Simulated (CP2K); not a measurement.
# Energy of MoS₂ along an even scaling of the cell

System: MoS₂ (3 atoms in the cell).
Method: Kohn-Sham DFT of a periodic cell, PBEsol, GTH-PBE with UZH-TZVP basis, no spin polarisation (CP2K 2026.2).

The 6 runs differ only in the geometry, by an even scaling of the cell at fixed fractional positions. The structure derives from an entry of the Crystallography Open Database.

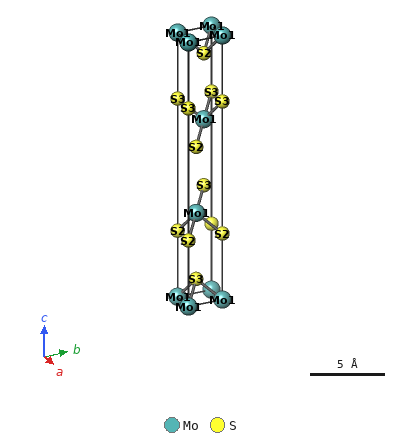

Figure 1. The structure of run 4 (ball-and-stick view of the cell 3 times as large as that of the calculation, set on its symmetry axes, seen slightly off an axis; atoms are numbered from 1 in the order of the input). An atom can appear more than once, as a periodic image.

## Input of run 4
```
&GLOBAL
  PROJECT mos2_eos
  RUN_TYPE ENERGY_FORCE
  PRINT_LEVEL LOW
&END GLOBAL
&FORCE_EVAL
  METHOD QS
  STRESS_TENSOR ANALYTICAL
  &DFT
    BASIS_SET_FILE_NAME BASIS_MOLOPT_UZH
    POTENTIAL_FILE_NAME POTENTIAL_UZH
    WFN_RESTART_FILE_NAME previous-RESTART.kp
    &MGRID
      CUTOFF 450
      REL_CUTOFF 60
      NGRIDS 4
    &END MGRID
    &QS
      METHOD GPW
      EPS_DEFAULT 1.0E-10
    &END QS
    &KPOINTS
      SCHEME MONKHORST-PACK 10 10 10
      GAMMA_CENTERED T
      SYMMETRY T
      SYMMETRY_BACKEND SPGLIB
    &END KPOINTS
    &SCF
      SCF_GUESS RESTART
      EPS_SCF 1.0E-6
      MAX_SCF 100
      ADDED_MOS 15
      CHOLESKY OFF
      EPS_EIGVAL 1.0E-7
      &DIAGONALIZATION ON
        ALGORITHM STANDARD
      &END DIAGONALIZATION
      &MIXING ON
        METHOD BROYDEN_MIXING
        ALPHA 0.4
        BETA 1.5
        NBUFFER 8
      &END MIXING
      &SMEAR ON
        METHOD FERMI_DIRAC
        ELECTRONIC_TEMPERATURE [K] 580.226
      &END SMEAR
    &END SCF
    &XC
      &XC_FUNCTIONAL
        &GGA_X_PBE_SOL
        &END GGA_X_PBE_SOL
        &GGA_C_PBE_SOL
        &END GGA_C_PBE_SOL
      &END XC_FUNCTIONAL
    &END XC
    &PRINT
      &KPOINTS ON
      &END KPOINTS
      &MULLIKEN ON
      &END MULLIKEN
      &MO ON
        ENERGIES T
        OCCUPATION_NUMBERS T
        &EACH
          QS_SCF 0
        &END EACH
        ADD_LAST NUMERIC
      &END MO
    &END PRINT
  &END DFT
  &SUBSYS
    &CELL
      A 6.4254495569 0.0000000000 0.0000000000
      B 5.6325970245 3.0919658421 0.0000000000
      C 5.6325970245 1.4443299322 2.7338916978
      PERIODIC XYZ
    &END CELL
    &COORD
      SCALED
      Mo  0.0000000000 0.0000000000 0.0000000000
      S   0.2500000000 0.2500000000 0.2500000000
      S   0.7500000000 0.7500000000 0.7500000000
    &END COORD
    &KIND Mo
      BASIS_SET TZVP-MOLOPT-PBE-GTH-q14
      POTENTIAL GTH-PBE-q14
    &END KIND
    &KIND S
      BASIS_SET TZVP-MOLOPT-PBE-GTH-q6
      POTENTIAL GTH-PBE-q6
    &END KIND
    &PRINT
      &ATOMIC_COORDINATES ON
      &END ATOMIC_COORDINATES
      &CELL ON
      &END CELL
    &END PRINT
  &END SUBSYS
  &PRINT
    &FORCES ON
    &END FORCES
    &STRESS_TENSOR ON
    &END STRESS_TENSOR
  &END PRINT
&END FORCE_EVAL
```

Command:
```bash
OMP_NUM_THREADS=1 cp2k.psmp -i mos2_eos.inp -o mos2_eos.out
```

Run 3 differs from it as follows:
```diff
-      A 6.4254495569 0.0000000000 0.0000000000
-      B 5.6325970245 3.0919658421 0.0000000000
-      C 5.6325970245 1.4443299322 2.7338916978
+      A 6.3403342428 0.0000000000 0.0000000000
+      B 5.5579843051 3.0510078295 0.0000000000
+      C 5.5579843051 1.4251974817 2.6976769476
```

## Results, with one run withheld

| run | volume per atom (Å³) | free energy per atom, from the lowest run given (meV) | pressure (GPa) |
| --- | --- | --- | --- |
| 1 | 16.685 | 79.86 | 16.84 |
| 2 | 17.040 | 47.42 | 12.52 |
| 3 | 17.395 | ? | ? |
| 4 | 18.105 | 1.14 | 1.96 |
| 5 | 18.460 | 0.00 | −0.89 |
| 6 | 18.815 | 4.86 | −3.45 |

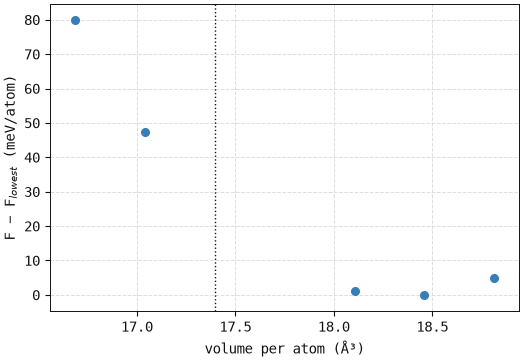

Figure 2. Free energy per atom of the runs given; the dotted line marks run 3.

Fit the runs given and predict run 3.

A cubic polynomial in V^(−2/3) (the Birch–Murnaghan form), fitted to the 5 runs given, misses them by under 0.01 meV per atom. With x = V^(−2/3) − 0.14675 Å⁻², it reads F = 7.7414 + 5404.6 x + 9.095e+05 x² + 1.0773e+06 x³ (meV per atom). At run 3 it gives 24.08 meV per atom, and the run itself gives 24.08. The slope of the fit gives a pressure −dF/dV of 8.62 GPa there, and the run prints 8.63 GPa. The fit has its minimum at 18.345 Å³ per atom, where V d²F/dV² gives 144 GPa. Cell shape and fractional positions are held, so this is the stiffness under even scaling; the relaxed bulk modulus wasn't computed and can be far lower in a crystal of layers, chains or molecules like this one.

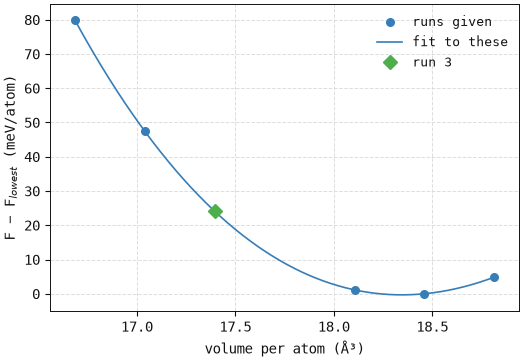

Figure 3. The fit and the withheld run.

## Some lines of the output (run 3)
```
[...]
 CELL| Volume [angstrom^3]:                                            52.184967
 CELL_REF| Volume [angstrom^3]:                                        52.184967
                        Smear method:                                FERMI_DIRAC
  Step     Update method      Time    Convergence         Total energy    Change
  Fermi energy:                                                 0.34714388862790
  Total energy:                                               -88.18493710112169
  Total energy (extrapolated to T->0):                        -88.18483064930967
 MO| E(Fermi):            0.347144 a.u.          9.446266 eV
 MO| Band gap:            0.107077 a.u.          2.913717 eV
 MO| Band gap:            0.106920 a.u.          2.909443 eV
 MO| Band gap:            0.107742 a.u.          2.931800 eV
```

Timing: 6 timed runs behind this (PBEsol single point; inputs of 3 atoms) took 82 s to 1.7 min of wall time each (median 95 s), on one thread of Arm Neoverse V2. The hosts were shared with other jobs, which can slow a run.
